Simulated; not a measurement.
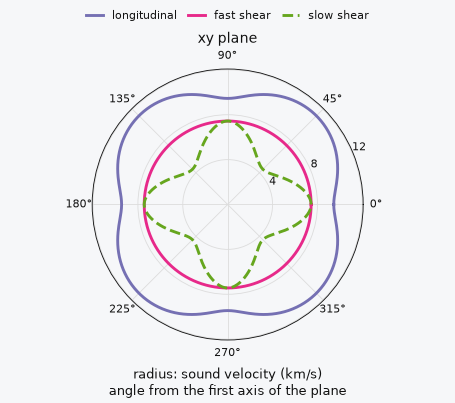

Method: plane-wave DFT, no spin polarisation; elastic constants in Voigt order on the axes of the given cell. Level: PBEsol.

```json
{"setting": "k mesh", "value": "7×7×7"}
{"setting": "occupations", "value": "fixed"}
{"setting": "potentials", "value": "built-in PAW"}
{"setting": "wave cutoff", "value": "420 eV"}
{"setting": "density cutoff", "value": "1680 eV"}
{"setting": "program settings", "value": "xc grid level 2, xc grid task forces"}
```

Structure:
```yaml
crystal:
  lattice:
    - [0.00000, 2.18399, 2.18399]
    - [2.18399, 0.00000, 2.18399]
    - [2.18399, 2.18399, 0.00000]
  atoms:
    - { symbol: Al, position: [0.00000, 0.00000, 0.00000] }
    - { symbol: N, position: [0.25000, 0.25000, 0.25000] }
```

Caption: Sound velocities against the direction of travel in the xy plane, from the elastic constants and the density for AlN, space group F-43m (No. 216).

Along x the longitudinal wave runs at 9.45 km/s and the transverse ones at 7.44 and 7.44 km/s, the same along y and z; along x + y they run at 11.18, 7.44 and 4.44 km/s (density 3.27 g/cm³). Over all directions E runs from 175 to 419 GPa, a ratio of 2.4. E is 175 GPa along x, y and z alike, and 419 GPa along the body diagonal x + y + z. The Hill averages are K = 206 GPa and G = 120 GPa; K/G = 1.72.

Input file:
```
crystal:
  lattice:
    - [0.0, 2.1839935596, 2.1839935596]
    - [2.1839935596, 0.0, 2.1839935596]
    - [2.1839935596, 2.1839935596, 0.0]
  atoms:
    - { symbol: Al, position: [0.0, 0.0, 0.0] }
    - { symbol: "N", position: [0.25, 0.25, 0.25] }
hamiltonian:
  xc: pbesol
  pseudopotentials: { kind: paw }
kpoints:
  mp_grid: { grid: [7, 7, 7] }
scf:
  occupations: { method: fixed }
output:
  forces: true
  stress: true
elastic:
  mode: relaxed_ion
  stencil: two_point
```

Command:
```bash
dft run input.yaml --threads 2 --pin off --max-ram 5632MiB --backend cpu --events-out ev --progress --plain --runs-dir out
```

Cost: the PBEsol elastic-constant run behind this (2 atoms in its input) needed 9.8 s of wall time on 2 threads of Intel Xeon at 2.5 GHz (Skylake/Cascade Lake), with a peak memory of 0.32 GiB. The host was shared with other jobs. The program was a development build.
